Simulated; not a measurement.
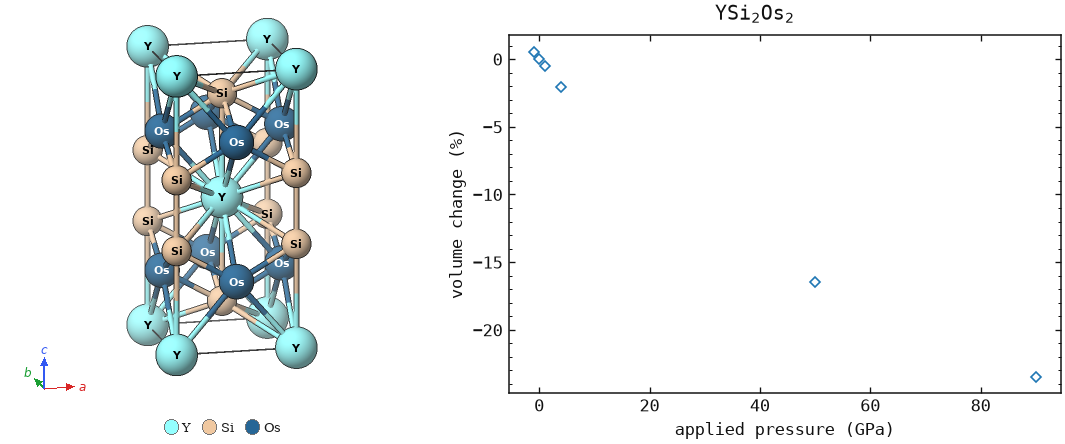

Plotted: volume change against applied pressure for YSi₂Os₂, space group I4/mmm (No. 139). The conventional cell is drawn beside the plot.

Starting cell:
```cif
data_structure
_symmetry_space_group_name_H-M 'P 1'
_symmetry_Int_Tables_number 1
_cell_length_a 5.6336
_cell_length_b 5.6336
_cell_length_c 5.6336
_cell_angle_alpha 137.027
_cell_angle_beta 137.027
_cell_angle_gamma 62.397
_cell_volume 82.08
loop_
_atom_site_label
_atom_site_type_symbol
_atom_site_fract_x
_atom_site_fract_y
_atom_site_fract_z
_atom_site_occupancy
Y1 Y 0.00000 0.00000 0.00000 1
Si1 Si 0.37270 0.37270 0.00000 1
Si2 Si 0.62730 0.62730 0.00000 1
Os1 Os 0.75000 0.25000 0.50000 1
Os2 Os 0.25000 0.75000 0.50000 1
```

Computed with an electronic-structure code: volume, enthalpy and cell of a crystal along a series of hydrostatic pressures at zero temperature, keeping its symmetry; changes are against the given cell; the k mesh follows the cell and the gap; plane waves with PAW datasets, Γ-centred k mesh. Level: PBEsol, no spin polarisation.

- wave cutoff: 420 eV
- occupations: Gaussian
- k mesh at zero pressure: 12×12×12
- smearing width at zero pressure: 0.1 eV

The points at applied pressure 12 GPa and 25 GPa are left out of the plot. What values does the calculation give there?

```
applied pressure (GPa)  volume change (%)
                    12              -5.64
                    25             -10.17
```

Limits of the calculation: far from the equilibrium volume.

Cost: 8 timed runs behind this (inputs of 5 atoms) needed 96 s to 2.3 min of wall time each (median 1.8 min), on one thread of Arm Neoverse V2. Of these: PBEsol cell relaxation, 97 s. Launch command: `dft run input.yaml --threads 1 --pin off --max-ram 2560MiB --backend cpu --events-out ev --progress --plain --runs-dir out`. The hosts were shared with other jobs. The program was a development build.
